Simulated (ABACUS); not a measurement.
**Single-point calculation, with input and output: MoSi2 (part 1 of 2)**

- system: MoSi2 (3 atoms in the cell)
- method: Kohn-Sham DFT of a periodic cell, PBE, PseudoDojo NC SR 0.4.1 PBE standard, no spin polarisation (ABACUS 3.10.1)

The structure derives from an entry of the Crystallography Open Database. It belongs to a series of runs on one base structure; here: atoms moved at random by about 0.05 A.

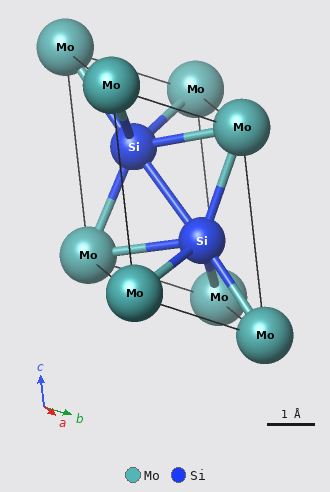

The structure (ball-and-stick view of the reduced cell, seen slightly off an axis). Near neighbours in the crystal (not all of them lie inside the picture): Mo has 10 Si at 2.55 to 2.70 Å; Si has 5 Mo at 2.55 to 2.70 Å and 5 Si at 2.56 to 2.68 Å.

**Input file**
```
INPUT_PARAMETERS
suffix              Si2Mo
calculation         scf
basis_type          lcao
pseudo_dir          ./
orbital_dir         ./
symmetry            1
dft_functional      pbe
ecutwfc             100
pseudo_rcut         10
nspin               1
nbands              15
ks_solver           genelpa
smearing_method     fd
smearing_sigma      0.00367493
scf_thr             1e-07
scf_nmax            100
mixing_type         broyden
mixing_beta         0.7
cal_force           1
cal_stress          1
out_mul             1
```

**File STRU**
```
ATOMIC_SPECIES
Mo 95.9500 Mo.upf
Si 28.0850 Si.upf

NUMERICAL_ORBITAL
Mo_confined-atom_7au_3s2p2d1f.orb
Si_confined-atom_7au_2s2p1d.orb

LATTICE_CONSTANT
1.8897261246

LATTICE_VECTORS
-1.6000000000 1.6000000000 3.9305000000
1.6000000000 -1.6000000000 3.9305000000
1.6000000000 1.6000000000 -3.9305000000

ATOMIC_POSITIONS
Direct

Mo
0.0
1
0.0176620000 0.0018630000 0.0066410000 1 1 1

Si
0.0
2
0.6778390000 0.6943160000 0.0250040000 1 1 1
0.3319990000 0.3458110000 0.0115010000 1 1 1
```

**File KPT**
```
K_POINTS
0
Gamma
12 12 12 0 0 0
```

Machine: 4 threads of AMD EPYC (Zen 3), 24 GiB of memory available, shared host.

Launched with:
```bash
OMP_NUM_THREADS=1 mpirun -np 4 abacus > log
```

**Log**
```
ABACUS v3.10.1

               Atomic-orbital Based Ab-initio Computation at UStc

 ------------------------------------------------------------------------------------

 READING GENERAL INFORMATION
                           global_out_dir = OUT.Si2Mo/
                           global_in_card = INPUT
                               pseudo_dir = ./
                              orbital_dir = ./
                                    DSIZE = 4
                                    GSIZE = 1

 READING UNITCELL INFORMATION
                                    ntype = 2
                  lattice constant (Bohr) = 1.88973
              lattice constant (Angstrom) = 1

 READING ATOM TYPE 1
                               atom label = Mo
                      L=0, number of zeta = 3
                      L=1, number of zeta = 2
                      L=2, number of zeta = 2
                      L=3, number of zeta = 1
             number of atom for this type = 1

 READING ATOM TYPE 2
                               atom label = Si
                      L=0, number of zeta = 2
                      L=1, number of zeta = 2
                      L=2, number of zeta = 1
             number of atom for this type = 2

                        TOTAL ATOM NUMBER = 3
DIRECT COORDINATES
    atom                   x                   y                   z     mag                  vx                  vy                  vz
taud_Mo1            0.0176620000        0.0018630000        0.0066410000  0.0000        0.0000000000        0.0000000000        0.0000000000
taud_Si1            0.6778390000        0.6943160000        0.0250040000  0.0000        0.0000000000        0.0000000000        0.0000000000
taud_Si2            0.3319990000        0.3458110000        0.0115010000  0.0000        0.0000000000        0.0000000000        0.0000000000

                          Volume (Bohr^3) = 271.609
                             Volume (A^3) = 40.2483

 Lattice vectors: (Cartesian coordinate: in unit of a_0)
                 -1.6                +1.6             +3.9305
                 +1.6                -1.6             +3.9305
                 +1.6                +1.6             -3.9305
 Reciprocal vectors: (Cartesian coordinate: in unit of 2 pi/a_0)
                   +0             +0.3125            +0.12721
              +0.3125                  +0            +0.12721
              +0.3125             +0.3125                  +0
 The esolver type has been set to : ksdft_lcao

                PAO radial cut off (Bohr) = 10

 Read in pseudopotential file is Mo.upf
                     pseudopotential type = NC
          exchange-correlation functional = PBE
                 nonlocal core correction = 1
                        valence electrons = 14
                                     lmax = 2
                           number of zeta = 4
                     number of projectors = 6
                           L of projector = 0
                           L of projector = 0
                           L of projector = 1
                           L of projector = 1
                           L of projector = 2
                           L of projector = 2
                PAO radial cut off (Bohr) = 10

 Read in pseudopotential file is Si.upf
                     pseudopotential type = NC
          exchange-correlation functional = PBE
                 nonlocal core correction = 1
                        valence electrons = 4
                                     lmax = 2
                           number of zeta = 2
                     number of projectors = 6
                           L of projector = 0
                           L of projector = 0
                           L of projector = 1
                           L of projector = 1
                           L of projector = 2
                           L of projector = 2
     initial pseudo atomic orbital number = 18

 SETUP THE ELECTRONS NUMBER
            electron number of element Mo = 14
      total electron number of element Mo = 14
            electron number of element Si = 4
      total electron number of element Si = 8
            AUTOSET number of electrons:  = 22
                           occupied bands = 11
                                   NLOCAL = 52
                                   NBANDS = 15
                                   NBANDS = 15
                                   NLOCAL = 52

%%%%%%%%%%%%%%%%%%%%%%%%%%%%%%%%%%%%%%%%%%%%%%%%%%%%%%%%%%%%%%%%%%%%%%%%%%%%%%%%%%%%%%%%%%%%%%%%%%%%%%%%%%
 Warning: the number of valence electrons in pseudopotential > 6 for Mo: [Kr] 4d5 5s1
 Pseudopotentials with additional electrons can yield (more) accurate outcomes, but may be less efficient.
 If you're confident that your chosen pseudopotential is appropriate, you can safely ignore this warning.
%%%%%%%%%%%%%%%%%%%%%%%%%%%%%%%%%%%%%%%%%%%%%%%%%%%%%%%%%%%%%%%%%%%%%%%%%%%%%%%%%%%%%%%%%%%%%%%%%%%%%%%%%%

 SETUP THE PLANE WAVE BASIS
 energy cutoff for charge/potential (unit:Ry) = 400
            fft grid for charge/potential = [ 60, 60, 60 ]
                        fft grid division = [ 3, 3, 3 ]
        big fft grid for charge/potential = [ 20, 20, 20 ]
                                     nbxx = 2000
                                     nrxx = 54000

 SETUP PLANE WAVES FOR CHARGE/POTENTIAL
                    number of plane waves = 36679
                         number of sticks = 2029

 PARALLEL PW FOR CHARGE/POTENTIAL
     PROC   COLUMNS(POT)             PW
        1            507           9170
        2            508           9170
        3            507           9170
        4            507           9169
 --------------- sum -------------------
        4           2029          36679
                            number of |g| = 1994
                                  max |g| = 36.1808
                                  min |g| = 0.113839

----------- Double Check Mixing Parameters Begin ------------
mixing_type: broyden
mixing_beta: 0.7
mixing_gg0: 1
mixing_gg0_min: 0.1
mixing_ndim: 8
----------- Double Check Mixing Parameters End ------------

 LATTICE VECTORS: (CARTESIAN COORDINATE: IN UNIT OF A0)
                 -1.6                +1.6             +3.9305
                 +1.6                -1.6             +3.9305
                 +1.6                +1.6             -3.9305
                       right hand lattice = 1
                                   NORM_A = 4.53529
                                   NORM_B = 4.53529
                                   NORM_C = 4.53529
                           ALPHA (DEGREE) = 138.684
                           BETA  (DEGREE) = 138.684
                           GAMMA (DEGREE) = 59.857

 The lattice vectors have been changed (STRU_SIMPLE.cif)

(for optimal symmetric configuration:)
                             BRAVAIS TYPE = 6
                     BRAVAIS LATTICE NAME = 06. Tetrogonal I (body-centered)
                                    ibrav = 6
                                    IBRAV = 6
                                  BRAVAIS = BODY CENTERED TETROGONAL CELL
                       LATTICE CONSTANT A = 3.2
                                C/A RATIO = 2.45656
Original cell was already a primitive cell.
                        ROTATION MATRICES = 16
              PURE POINT GROUP OPERATIONS = 1
                   SPACE GROUP OPERATIONS = 1
                              POINT GROUP = C_1
               POINT GROUP IN SPACE GROUP = C_1

 SETUP K-POINTS
                                    nspin = 1
                   Input type of k points = Monkhorst-Pack(Gamma)
                                   nkstot = 1728
                       right hand lattice = 1
(for reciprocal lattice: )
                             BRAVAIS TYPE = 6
                     BRAVAIS LATTICE NAME = 06. Tetrogonal I (body-centered)
                                    ibrav = 6
                       right hand lattice = 1
(for k-lattice: )
                             BRAVAIS TYPE = 6
                     BRAVAIS LATTICE NAME = 06. Tetrogonal I (body-centered)
                                    ibrav = 6
                       right hand lattice = 1
                        ROTATION MATRICES = 16
                               nkstot_ibz = 868
K-POINTS REDUCTION ACCORDING TO SYMMETRY
     IBZ    DIRECT_X    DIRECT_Y    DIRECT_Z  WEIGHT  ibz2bz
       1  0.00000000  0.00000000  0.00000000  0.0006       0
       2  0.08333333  0.00000000  0.00000000  0.0012       1
       3  0.16666667  0.00000000  0.00000000  0.0012       2
       4  0.25000000  0.00000000  0.00000000  0.0012       3
       5  0.33333333  0.00000000  0.00000000  0.0012       4
       6  0.41666667  0.00000000  0.00000000  0.0012       5
       7  0.50000000  0.00000000  0.00000000  0.0006       6
       8  0.00000000  0.08333333  0.00000000  0.0012      12
       9  0.08333333  0.08333333  0.00000000  0.0012      13
      10  0.16666667  0.08333333  0.00000000  0.0012      14
      11  0.25000000  0.08333333  0.00000000  0.0012      15
      12  0.33333333  0.08333333  0.00000000  0.0012      16
      13  0.41666667  0.08333333  0.00000000  0.0012      17
      14  0.50000000  0.08333333  0.00000000  0.0012      18
      15  0.41666667 -0.08333333  0.00000000  0.0012      19
      16  0.33333333 -0.08333333  0.00000000  0.0012      20
      17  0.25000000 -0.08333333  0.00000000  0.0012      21
      18  0.16666667 -0.08333333  0.00000000  0.0012      22
      19 -0.08333333  0.08333333  0.00000000  0.0012      23
      20  0.00000000  0.16666667  0.00000000  0.0012      24
      21  0.08333333  0.16666667  0.00000000  0.0012      25
      22  0.16666667  0.16666667  0.00000000  0.0012      26
      23  0.25000000  0.16666667  0.00000000  0.0012      27
      24  0.33333333  0.16666667  0.00000000  0.0012      28
      25  0.41666667  0.16666667  0.00000000  0.0012      29
      26  0.50000000  0.16666667  0.00000000  0.0012      30
      27  0.41666667 -0.16666667  0.00000000  0.0012      31
      28  0.33333333 -0.16666667  0.00000000  0.0012      32
      29  0.25000000 -0.16666667  0.00000000  0.0012      33
      30 -0.16666667  0.16666667  0.00000000  0.0012      34
[... 838 further k points ...]

                               nkstot now = 868
[... K-POINTS DIRECT COORDINATES: 868 rows ...]

           k-point number in this process = 868
       minimum distributed K point number = 868
[... stars of the k points ...]

[... K-POINTS CARTESIAN COORDINATES: 868 rows ...]

[... K-POINTS DIRECT COORDINATES: 868 rows ...]

 SETUP PLANE WAVES FOR WAVE FUNCTIONS
     energy cutoff for wavefunc (unit:Ry) = 100
              fft grid for wave functions = [ 60, 60, 60 ]
                    number of plane waves = 7059
                         number of sticks = 673

 PARALLEL PW FOR WAVE FUNCTIONS
     PROC   COLUMNS(POT)             PW
        1            168           1765
        2            169           1765
        3            168           1764
        4            168           1765
 --------------- sum -------------------
        4            673           7059

 SET NONLOCAL PSEUDOPOTENTIAL PROJECTORS
 SET NONLOCAL PSEUDOPOTENTIAL PROJECTORS
 max number of nonlocal projetors among all species is 6

 -------------------------------------------
 SELF-CONSISTENT
 -------------------------------------------

 SETUP SEARCHING RADIUS FOR PROGRAM TO SEARCH ADJACENT ATOMS
                  longest orb rcut (Bohr) = 7
   longest nonlocal projector rcut (Bohr) = 1.94
                     search radius (Bohr) = 17.9
              searching radius is (Bohr)) = 17.9
         searching radius unit is (Bohr)) = 1.89
                         PeriodicBoundary = 1
                        Radius(unit:lat0) = 9.46
                                   glayer = [ 5, 5, 6 ]
                             glayer_minus = [ 4, 4, 5 ]

Find the coordinate range of the input atom(unit:lat0).
                                  min_tau = [ -20.8, -20.8, -51 ]
                                  max_tau = [ 20.9, 20.8, 56.4 ]
                                BoxNumber = [ 9, 9, 11 ]

 SETUP EXTENDED REAL SPACE GRID FOR GRID INTEGRATION
                          real space grid = [ 60, 60, 60 ]
                 big cell numbers in grid = [ 20, 20, 20 ]
             meshcell numbers in big cell = [ 3, 3, 3 ]
                        extended fft grid = [ 25, 25, 33 ]
                dimension of extened grid = [ 71, 71, 87 ]
                            UnitCellTotal = 125
              Atom number in sub-FFT-grid = 3
    Local orbitals number in sub-FFT-grid = 52
                                ParaV.nnr = 40144
                                 init_chg = atomic

 LCAO ALGORITHM --------------- ION=   1  ELEC=   1--------------------------------

 Density error is 0.095868890678
----------------------------------------------------------
     Energy           Rydberg                 eV
----------------------------------------------------------
 E_KohnSham     -157.4493893466      -2142.2088417340
 E_Harris       -162.1369113058      -2205.9858498797
 E_Fermi        1.2363830701         16.8218546636
----------------------------------------------------------

 LCAO ALGORITHM --------------- ION=   1  ELEC=   2--------------------------------

 Density error is 0.10392085076
----------------------------------------------------------
     Energy           Rydberg                 eV
----------------------------------------------------------
 E_KohnSham     -157.4490713721      -2142.2045154692
 E_Harris       -150.9749492629      -2054.1195652358
 E_Fermi        1.1253692073         15.3114335735
----------------------------------------------------------

 LCAO ALGORITHM --------------- ION=   1  ELEC=   3--------------------------------

 Density error is 0.026869990958
```
